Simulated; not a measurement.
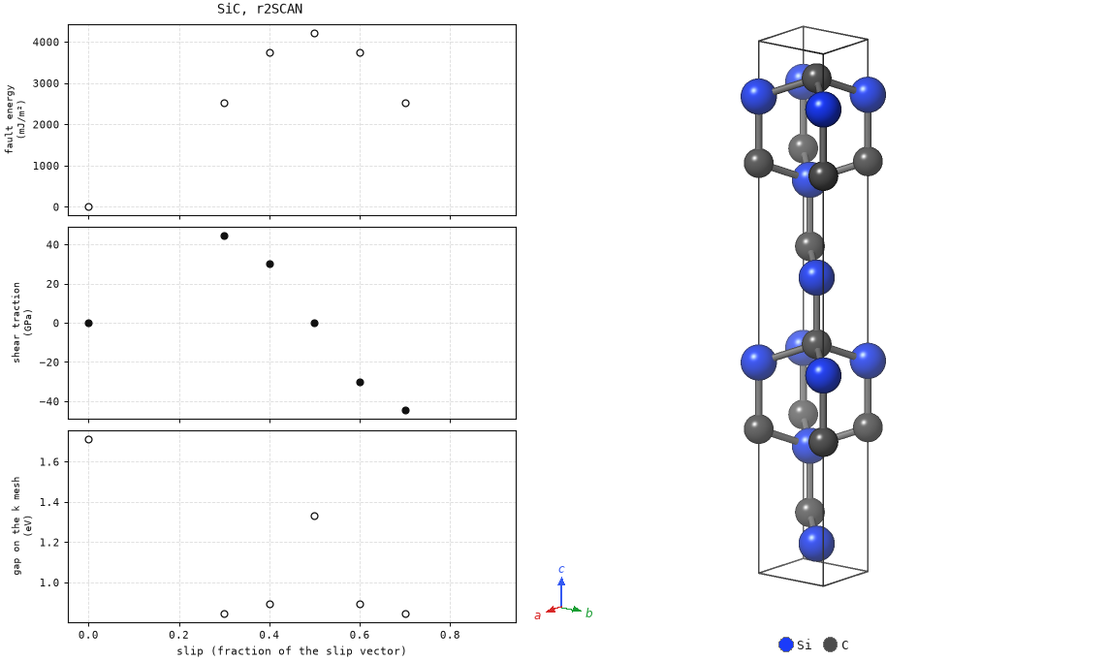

The picture above shows the fault energy, shear traction and gap on the k mesh against slip for SiC, space group F-43m (No. 216). The cell is drawn beside the plot.

The given structure:
```
CELL_PARAMETERS angstrom
2.17814 -2.17814 0.00000
2.17814 0.00000 -2.17814
8.71258 8.71258 8.71258
ATOMIC_POSITIONS crystal
Si 0.00000 0.00000 0.39580
Si 0.33333 0.33333 0.22913
Si 0.66667 0.66667 0.56247
Si 0.00000 0.00000 0.89580
Si 0.33333 0.33333 0.72913
Si 0.66667 0.66667 0.06247
C 0.66667 0.66667 0.43747
C 0.00000 0.00000 0.27080
C 0.33333 0.33333 0.60413
C 0.66667 0.66667 0.93747
C 0.00000 0.00000 0.77080
C 0.33333 0.33333 0.10413
```

Computed with an electronic-structure code: rigid slide of a crystal across a plane by tilting cell vector c, one fault a cell, unrelaxed, by plane-wave density functional theory with PAW datasets, free energies less that of the undisturbed cell; scalar-relativistic. Level: r2SCAN, no spin polarisation.

- wave cutoff: 500 eV
- k mesh: 10×10×2
- occupations: Gaussian
- smearing width: 0.05 eV
- k shift: (0, 0, 0) (mesh steps)
- start: relaxed
- height of the cut: 0 (fraction of cell vector c)
- slip vector: (1, 0) (multiples of cell vectors a and b)

The points at slip 0.6, 0.7, 0.8 and 0.9 follow from computed ones by symmetry.

The points at slip 0.1, 0.2, 0.8 and 0.9 are left out of the plot. What values does the calculation give there?

| slip (fraction of the slip vector) | fault energy (mJ/m²) | shear traction (GPa) | gap on the k mesh (eV) |
| --- | --- | --- | --- |
| 0.1 | 312.6 | 20.20 | 1.465 |
| 0.2 | 1219.0 | 37.72 | 1.140 |
| 0.8 | 1219.0 | −37.72 | 1.140 |
| 0.9 | 312.6 | −20.20 | 1.465 |

Run times: 6 of the runs behind this (r2SCAN single point; inputs of 12 atoms) took 9.2 to 44 s of wall time each (median 37 s), on 2 threads of virtual AMD Turin (Zen 5). Launch command: `dft run input.yaml --threads 2 --pin off --max-ram 5120MiB --backend cpu --events-out ev --progress --plain --runs-dir out`. The hosts were shared, and the program was a development build.
